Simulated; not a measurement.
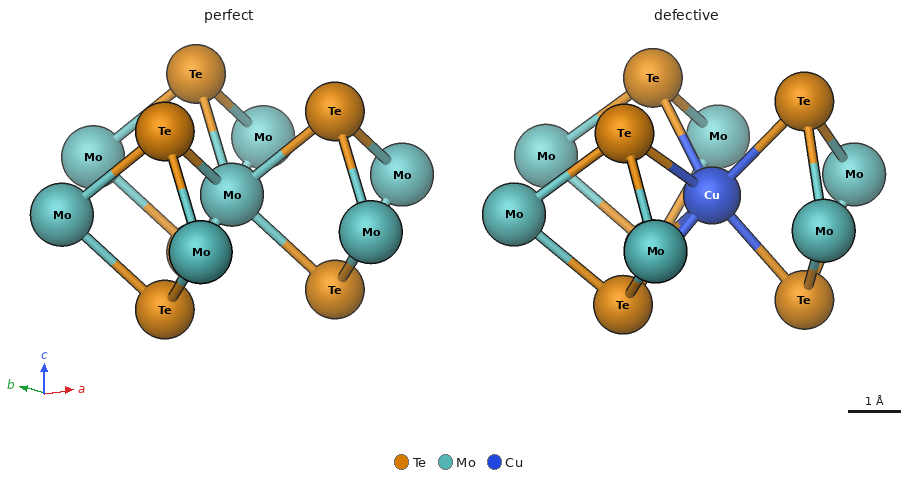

Left: perfect Te₂Mo. Right: the same region with one point defect, after relaxing the atoms in a supercell of 24 sites. Style: ball-and-stick. Shown: the atoms within 3.8 Å of one point, from a free direction.

Level of theory: DFT PBE+D3(BJ), scalar-relativistic, plane waves, PAW. Set-up: plane-wave cutoff 420 eV; k-point mesh 3 × 3 × 2; occupations gaussian; smearing width 0.01 eV; mesh shifted by (0, 0, 0.5); collinear spin. The cell is small and the k-mesh coarse, so the numbers are rough. A uniform background neutralises the charged cell. The axes drawn are those of the host's conventional cell.

**What kind of defect was made?**

A molybdenum atom is replaced by copper.

The charge state of the cell is −1.

**How does the lattice respond?**

In the host the Mo atom has 6 Te at 2.72 Å; the Cu atom ends with 6 Te at 2.71 to 2.82 Å, 2 Mo at 3.02 Å. Of the host's atoms, a tellurium atom moves furthest from its site, by 0.33 Å. The Cu atom itself moves about 0.47 Å from where it was put, the exact value depending on how a shift of the host is counted. The cell ends without a net magnetic moment.

Wall-clock times with 24 atoms in the input, where recorded: PBE+D3(BJ) single point, 3.8 s; PBE+D3(BJ) relaxation, 5.6 min. They ran on 4 threads of Intel Xeon 6975P-C (Granite Rapids). Each time covers all that its run computed. The machines were shared, so the times are rough. The program was a development build.
